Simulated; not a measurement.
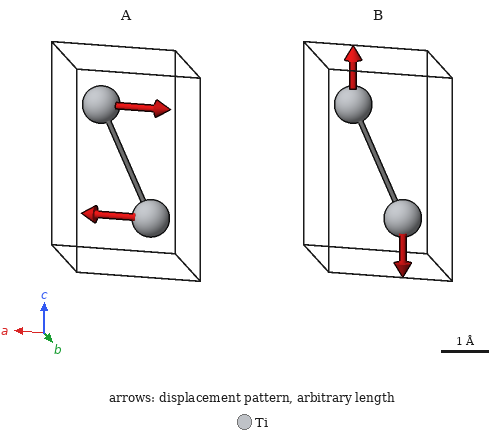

Modes of a crystal of Ti relaxed at 22 GPa, space group P6₃/mmc (No. 194), at the zone centre (one member of each degenerate set). The red arrows give the relative displacements of the atoms. Style: ball-and-stick. Shown: the cell of the calculation, from a free direction.

Method: DFT PBE, scalar-relativistic, plane waves, PAW.

The frequencies depend somewhat on the k-mesh and the smearing.

Which are infrared-active and which Raman-active?

Answer. A is E₂g, Raman-active by symmetry (99 cm⁻¹). B is B₁g, silent by symmetry (neither infrared- nor Raman-active) (283 cm⁻¹). The crystal has a centre of inversion, so no mode is both. In a metal the free carriers screen the infrared response.

The PBE phonon run behind this needed 62 s of wall time on one thread of Intel Xeon Platinum 8375C (Ice Lake), with a peak memory of 1.2 GiB. The host was shared, and the program was a development build.
